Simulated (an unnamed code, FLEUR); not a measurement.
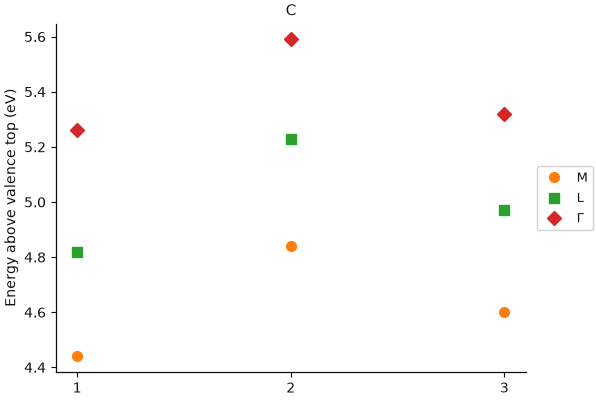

Lowest conduction level at each named k point, counted from the valence-band top at Γ, by several methods on one cell of C, space group P6_3/mmc (No. 194), 8 atoms in the cell, volume scaled by a factor 0.94; a = 2.471 Å, c = 8.069 Å (hexagonal axes). All runs are without spin-orbit coupling and carry no moments. The cell is at 33 GPa in PBE. In some of the methods the smallest gap lies off these points.

Question: Which column is which method? They are r2SCAN, PBE and PBEsol.

Answer: 1 is PBEsol; 2 is r2SCAN; 3 is PBE.

```csv
method,program,M (eV),L (eV),Γ (eV)
PBEsol,FLEUR,4.44,4.82,5.26
PBE,unnamed code,4.60,4.97,5.32
r2SCAN,unnamed code,4.84,5.23,5.59
```

Question: Does r2SCAN shift these levels rigidly from PBE?

Answer: The shifts are +0.24 eV at M, +0.26 eV at L and +0.27 eV at Γ, and at points that aren't plotted +0.31 eV (A), +0.41 eV (K) and +0.33 eV (H): over the named points that both runs hold, a spread of 0.17 eV on a mean of 0.30 eV, so one shift doesn't describe them.

Settings. PBEsol: all-electron, 12×12×4 k mesh, Fermi-Dirac smearing of 0.05 eV (FLEUR MaX-R8.1 (later development tree)). PBE: unnamed-code PAW, 12×12×4 k mesh, 420 eV cutoff, Fermi-Dirac smearing of 0.05 eV (unnamed code). r2SCAN: r2SCAN with D4 dispersion, unnamed-code PAW, 12×12×4 k mesh, 500 eV cutoff, Fermi-Dirac smearing of 0.05 eV (unnamed code).

These are three of the 17 methods that were run on this cell. The runs come from different programs, which adds differences of its own. LDA, GGA and most meta-GGA functionals understate gaps. This is a hexagonal form of diamond, not graphite. r2SCAN: the PAW data sets were made with another functional. Over all k points computed the smallest gap is 4.57 eV in PBE and 4.80 eV in r2SCAN, from the valence top at Γ to the conduction bottom at (0, 0.417, 0) in reduced coordinates.

Wall time of the runs with 8 atoms in the input: PBE single point in the unnamed code, 0.93 s on 4 threads of AMD EPYC 7R43 (Zen 3); r2SCAN+D4 single point in the unnamed code, 4.9 s on 2 threads of Arm Neoverse V1. This isn't a like-for-like benchmark. The hosts were shared, and the unnamed code was a development build.
